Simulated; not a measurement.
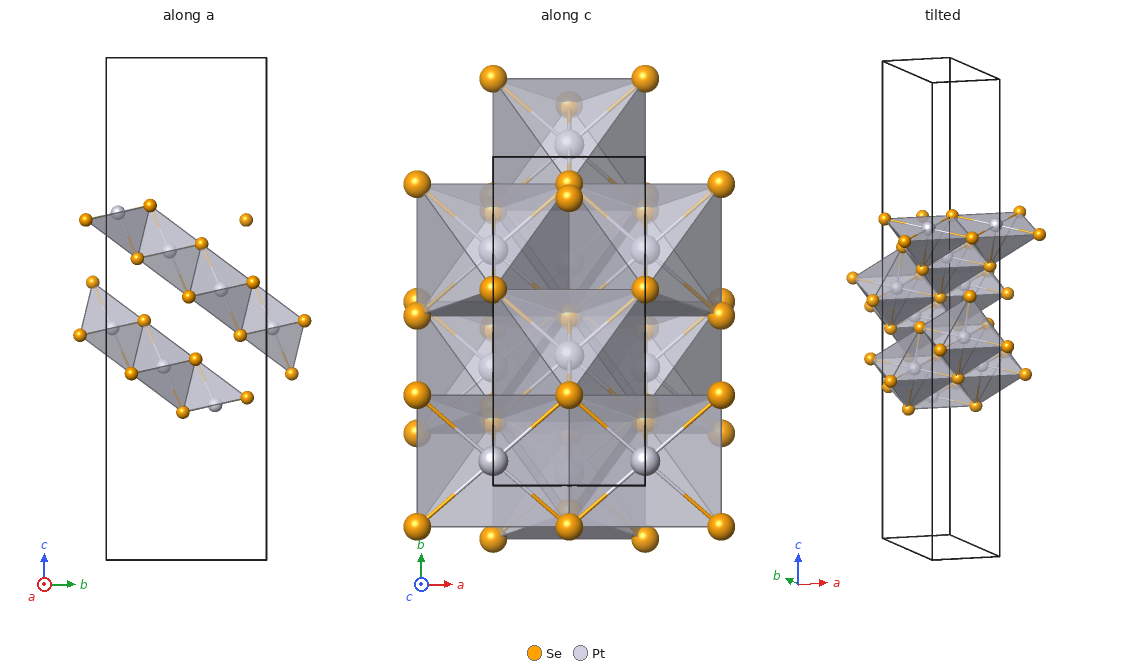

The crystal in a polyhedral representation, seen along the a axis, along the c axis and slightly off an axis. Lines trace the edges of the simulation cell. Some neighbours outside the box are added.

Caption:

Its composition is PtSe2. Atoms per cell: 18 (6 Pt, 12 Se). Pt takes three kinds of site: two a cell with five Se in a distorted square pyramidal arrangement; two a cell with six Se in a distorted octahedral arrangement; two a cell with six Se in a distorted octahedral arrangement. Within bonding distance, the neighbour counts come to Se 2 to 3 (mean 2.8). The bonds build PtSe2 chains along [100].

The starting point was a structure based on an entry of the Crystallography Open Database, from which, or from its relaxed cell, a slab was cut. Earlier steps of the study, as a rule a relaxation of our own, may have changed the cell and positions, so they can lie some per cent off the listed ones. It went into a calculation with the program.

At this level of theory the run's own cell isn't at rest (forces up to 1.2 eV/Å), so its distances can differ from those at equilibrium, the more so the softer the solid.

Cost: the PBEsol single point behind this (18 atoms in its input) needed 3 min of wall time on 4 threads of Intel Xeon at 2.5 GHz (Skylake/Cascade Lake), with a peak memory of 3.5 GiB. Command: `dft run input.yaml --threads 4 --pin off --max-ram 10240MiB --backend cpu --events-out ev --progress --plain --runs-dir out`. The host was shared, so the time is rough. The program was a development build.
